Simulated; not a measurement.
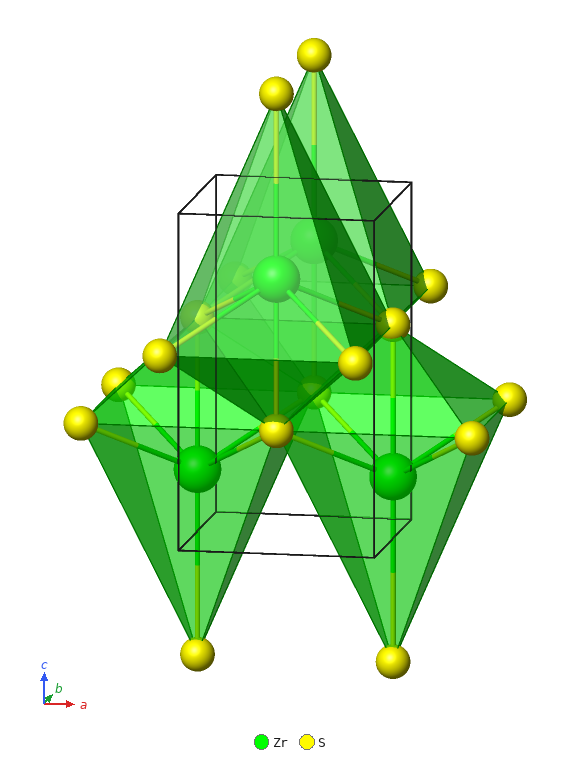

Structure drawing (polyhedral), viewed slightly off an axis. The parallelepiped is the conventional unit cell. A few atoms beyond the faces are included.

ZrS, space group P4/nmm (No. 129), a = 3.66 Å, b = 3.66 Å, c = 6.31 Å, α = 90.00°, β = 90.00°, γ = 90.00°.

Level of theory: DFT PBE, scalar-relativistic, plane waves, PAW. Settings were E_cut = 420 eV, a 12×12×8 grid in reciprocal space, Gaussian smearing of 0.1 eV, no spin polarisation.

> Metal or not?

No gap: in this calculation bands cross the Fermi level.

> How far is the cell from zero pressure?

The computed pressure is -14.0 GPa (stretched: it would shrink).

Its origin is a structure as deposited in the Crystallography Open Database. The cell was then strained or its atoms displaced on purpose. A calculation with the program used it as input.

At this level of theory the cell isn't at rest (stretched, at -14 GPa and forces up to 1.8 eV/Å), so its distances can differ from those at equilibrium, the more so the softer the solid.

Run time: the PBE single point behind this (4 atoms in its input) needed 6.3 s on one thread (processor not recorded). The program was a development build.
